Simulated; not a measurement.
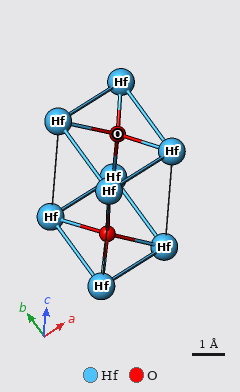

A crystal of HfO₂ (set up in P1), before the relaxation. A ball-and-stick model of the cell of the calculation, reduced to other axes, seen from a free direction. Lengths and directions refer to the drawn axes.

Case: all atoms moved at random, sigma 0.05 Å for each component, cell strained at random, sigma 0.1; relaxed back.

Level of theory: DFT r2SCAN, scalar-relativistic, plane waves, PAW.

Input
```yaml
crystal:
  lattice:
    - [0.6472086511, 2.0761908625, 2.5827649848]
    - [2.9685173733, 0.0797357762, 3.1502378597]
    - [2.7820370285, 2.4571833926, 0.266216121]
  atoms:
    - { symbol: Hf, position: [0.000751746, 0.0021533539, -0.0130872145] }
    - { symbol: O, position: [0.2360484983, 0.2476181199, 0.2607373948] }
    - { symbol: O, position: [0.7631997557, 0.7502285262, 0.7523498196] }
basis:
  ecutwfc: 500
kpoints:
  mp_grid: { grid: [8, 8, 8] }
hamiltonian:
  xc: r2scan
scf:
  occupations: { method: gaussian, width: 0.05 }
output:
  forces: true
  stress: true
  eigenvalues: true
relax:
  adjacent_minimum: "off"
  f_tol: 0.01
  max_steps: 80
  cell: { stress_tol: 0.1 }
```

Command:
```bash
dft run input.yaml --threads 1 --pin off --max-ram 2560MiB --backend cpu --events-out ev --progress --plain --runs-dir out
```

What does the optimiser find from here?

Answer. The atom that moves furthest relative to the cell is O3 (0.052 Å roughly along −c). By element the largest moves are O 0.052 Å, Hf 0.042 Å. The drawn cell changes as follows: a 3.114 → 3.577 Å (+14.9 %), b 3.173 → 3.577 Å (+12.7 %), c 3.376 → 3.577 Å (+5.9 %), α 69.2° → 60.0°, β 83.6° → 60.0°, γ 73.1° → 60.0°; the volume changes by +8.5 %. Among the contacts that change: Hf1–Hf1 3.114 → 3.577 Å, Hf1–O3 1.742 → 2.190 Å, Hf1–O2 1.751 → 2.190 Å, Hf1–Hf1 (another image) 3.173 → 3.577 Å. Bond angles that change, for instance: Hf1–O3–Hf1 127.9° → 109.5°, Hf1–O2–Hf1 123.7° → 109.5°, Hf1–O2–Hf1 95.3° → 109.5°. The space group (tolerance 0.01 Å) goes from P1 (No. 1) to Fm-3m (No. 225). Over 10 accepted moves (12 points after the start) the energy falls by 1466 meV per atom. The largest force component goes from 6.7 to 0.0003 eV/Å. Pressure: 83.66 GPa at the start and −0.01 GPa at the end. The SCF was repeated twice at an unchanged geometry on a basis and grid sized afresh for the cell, which shifted the energy by 17.4 meV per atom at most. Cost: 14 min on 1 thread of AMD EPYC (Zen 3) (shared host), peak memory 0.66 GiB.

Step by step:

```json
{"step": "0", "E − E(0), meV/atom": "0.00", "largest force component, eV/Å": "6.7241", "pressure, GPa": "83.66", "volume, Å³/atom": "9.942", "note": ""}
{"step": "1", "E − E(0), meV/atom": "-837.96", "largest force component, eV/Å": "2.1846", "pressure, GPa": "29.19", "volume, Å³/atom": "10.484", "note": ""}
{"step": "2", "E − E(0), meV/atom": "-1129.20", "largest force component, eV/Å": "0.9889", "pressure, GPa": "13.20", "volume, Å³/atom": "10.672", "note": ""}
{"step": "3", "E − E(0), meV/atom": "-1296.30", "largest force component, eV/Å": "0.3662", "pressure, GPa": "5.08", "volume, Å³/atom": "10.717", "note": ""}
{"step": "4", "E − E(0), meV/atom": "-1385.49", "largest force component, eV/Å": "0.2892", "pressure, GPa": "2.68", "volume, Å³/atom": "10.715", "note": ""}
{"step": "5", "E − E(0), meV/atom": "-1431.74", "largest force component, eV/Å": "0.1541", "pressure, GPa": "1.23", "volume, Å³/atom": "10.719", "note": ""}
{"step": "6", "E − E(0), meV/atom": "-1444.35", "largest force component, eV/Å": "0.0067", "pressure, GPa": "-0.49", "volume, Å³/atom": "10.730", "note": ""}
{"step": "7", "E − E(0), meV/atom": "-1444.43", "largest force component, eV/Å": "0.0006", "pressure, GPa": "-0.13", "volume, Å³/atom": "10.719", "note": ""}
{"step": "8", "E − E(0), meV/atom": "-1444.44", "largest force component, eV/Å": "0.0001", "pressure, GPa": "-0.01", "volume, Å³/atom": "10.715", "note": ""}
{"step": "9", "E − E(0), meV/atom": "-1461.89", "largest force component, eV/Å": "0.0050", "pressure, GPa": "1.93", "volume, Å³/atom": "10.715", "note": "same geometry, new basis"}
{"step": "10", "E − E(0), meV/atom": "-1465.60", "largest force component, eV/Å": "0.0014", "pressure, GPa": "0.29", "volume, Å³/atom": "10.775", "note": ""}
{"step": "11", "E − E(0), meV/atom": "-1465.75", "largest force component, eV/Å": "0.0003", "pressure, GPa": "-0.01", "volume, Å³/atom": "10.787", "note": ""}
{"step": "12", "E − E(0), meV/atom": "-1465.78", "largest force component, eV/Å": "0.0003", "pressure, GPa": "-0.01", "volume, Å³/atom": "10.787", "note": "same geometry, new basis"}
```

After the run, drawn alike:

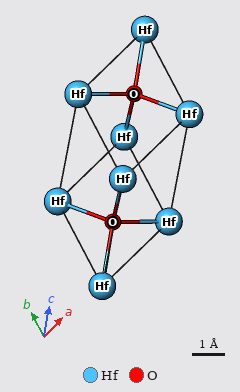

Limits of the set-up: without a dispersion correction the spacing of layers or molecules that only dispersion holds together is unreliable.
